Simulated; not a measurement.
System: CaF2, space group Pnma (No. 62), 12 atoms in the cell.

```
Ca F
1.0
     5.92742    0.00000    0.00000
     0.00000    3.56194    0.00000
     0.00000    0.00000    6.97124
Ca F
4 8
Direct
  0.24907 0.25000 0.88882
  0.75093 0.75000 0.11118
  0.74907 0.25000 0.61118
  0.25093 0.75000 0.38882
  0.47879 0.25000 0.16464
  0.52121 0.75000 0.83536
  0.97879 0.25000 0.33536
  0.02121 0.75000 0.66464
  0.64270 0.75000 0.42613
  0.35730 0.25000 0.57387
  0.14270 0.75000 0.07387
  0.85730 0.25000 0.92613
```

Level of theory: DFT r2SCAN, scalar-relativistic, plane waves, PAW, no spin polarisation, 4×6×4 k mesh, Gaussian smearing of 0.02 eV.

What will the band structure look like? The path is Γ–X–S–Y–Γ–Z–U–R–T–Z|X–U|Y–T|S–R.

The bands leave a gap. The gap along this path is 8.73 eV and direct: both edges lie at Γ. The top valence level at Γ is a single band, not degenerate (spin aside). The next level lies only 0.08 eV lower. The top valence band spans 0.3 eV and the lowest conduction band 1.3 eV; the flat valence band points to heavy, poorly mobile holes. The direct gaps are 9.93 eV at Y, 9.76 eV at U and 9.51 eV at Z.

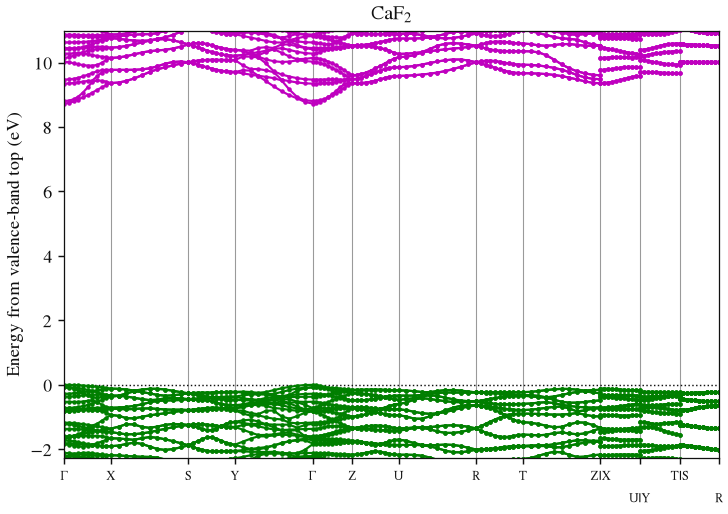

Band structure. Energies are counted from the top of the valence band.

The r2SCAN single point behind this (12 atoms in its input) took 93 s on 2 threads of Arm Neoverse V2, with a peak memory of 1.3 GiB. The command was `dft run input.yaml --threads 2 --pin off --max-ram 5120MiB --backend cpu --events-out ev --progress --plain --runs-dir out`. The host was shared, and the program was a development build.
